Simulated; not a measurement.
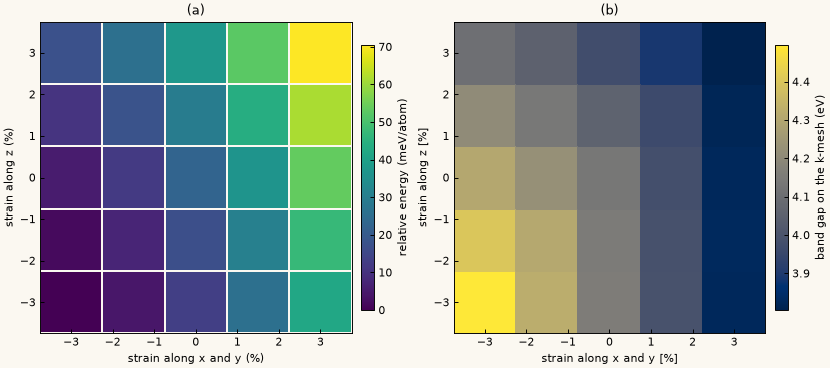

CsBr (Pm-3m, No. 221; 2 atoms in the cell). 
- The cell is strained homogeneously, by one strain along x and y and another along z, with fractional coordinates fixed (x, y and z along the cube axes).
- The first coordinate is: strain along x and y; the second: strain along z.
- Grid: 5 × 5 points.
- Points are written as (first, second).
- All energies are given in meV/atom relative to the lowest grid point.
- The reference cell is the one listed in the database, not relaxed at this level.
- All numbers below come from an electronic-structure code, DFT LDA, scalar-relativistic, plane waves, PAW. Settings: cutoff 420 eV, k-mesh 6×6×6, gaussian smearing 0.05 eV, no spin polarisation.

Panel (a) is the energy; panel (b) is the computed band gap on the k-mesh, in eV.

In the figure: one coloured cell a grid point.

### How does the band gap on the k-mesh vary over the map, and what is it at the lowest grid point?

It runs from 3.80 eV at (3.0 %, 3.0 %) to 4.50 eV at (−3.0 %, −3.0 %). At the lowest grid point, (−3.0 %, −3.0 %), it is 4.50 eV. That point lies on the edge of the scan.

```
strain along z ↓, strain along x and y →  −3.0  −1.5   0.0   1.5   3.0
                                     3.0  4.11  4.05  3.97  3.89  3.80
                                     1.5  4.20  4.14  4.06  3.96  3.82
                                     0.0  4.30  4.22  4.13  3.98  3.83
                                    −1.5  4.40  4.31  4.15  3.99  3.83
                                    −3.0  4.50  4.32  4.15  3.99  3.83
```
